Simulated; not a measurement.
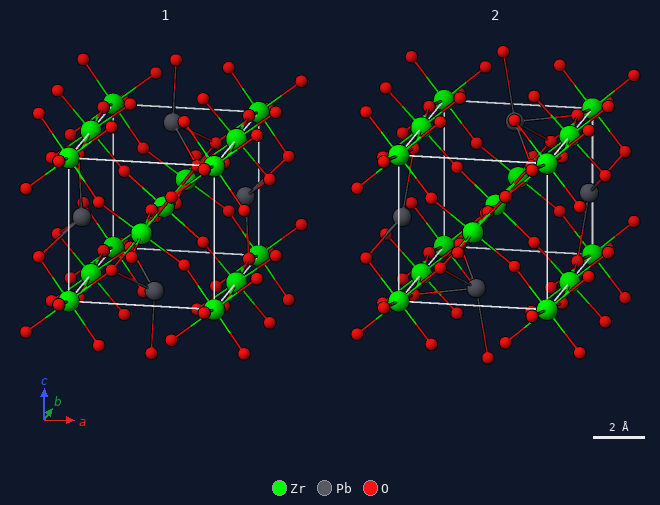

Two geometries of solid ZrPbO$_{3}$ (set up in Pnma): one is the relaxed structure, the other was perturbed away from it. The picture is a ball-and-stick view of the cell of the calculation, seen slightly off an axis.

Method: DFT r2SCAN, scalar-relativistic, plane waves, PAW. Set-up: plane-wave cutoff 500 eV; k-point mesh 4 × 4 × 4; occupations gaussian; smearing width 0.02 eV; no spin polarisation.

Question: Which one is perturbed?

Answer: Structure 2 is the perturbed one. The volume is changed by +6.0 %. The cell's shape and the atoms are relaxed at that volume. Cell: a 5.853 → 5.970 Å (+2.0 %), b 8.256 → 8.420 Å (+2.0 %), c 5.845 → 5.956 Å (+1.9 %). Volume +6.0 %. The largest moves relative to the cell, 0.41 Å, are those of Pb atoms. By element the largest moves are Pb 0.41 Å, O 0.24 Å. Zr stays in place. Some distances before and after: O–Pb 3.088 → 2.546 Å, O–Pb 2.557 → 2.858 Å, O–Pb 2.530 → 2.453 Å, O–Zr 2.108 → 2.129 to 2.133 Å. New contacts form: O–Pb (3.09 → 2.55 Å). The space group stays Pnma (No. 62). The energy rises by 15.8 meV per atom. Pressure: 0.0 GPa before, −5.4 GPa after.

Wall times with 20 atoms in the input: r2SCAN single point, 2.2 min; r2SCAN fixed-volume relaxation, 4 min. They ran on 4 threads of virtual AMD Turin (Zen 5). Each time covers all that its run computed. The hosts were shared, so the times are rough. The program was a development build.
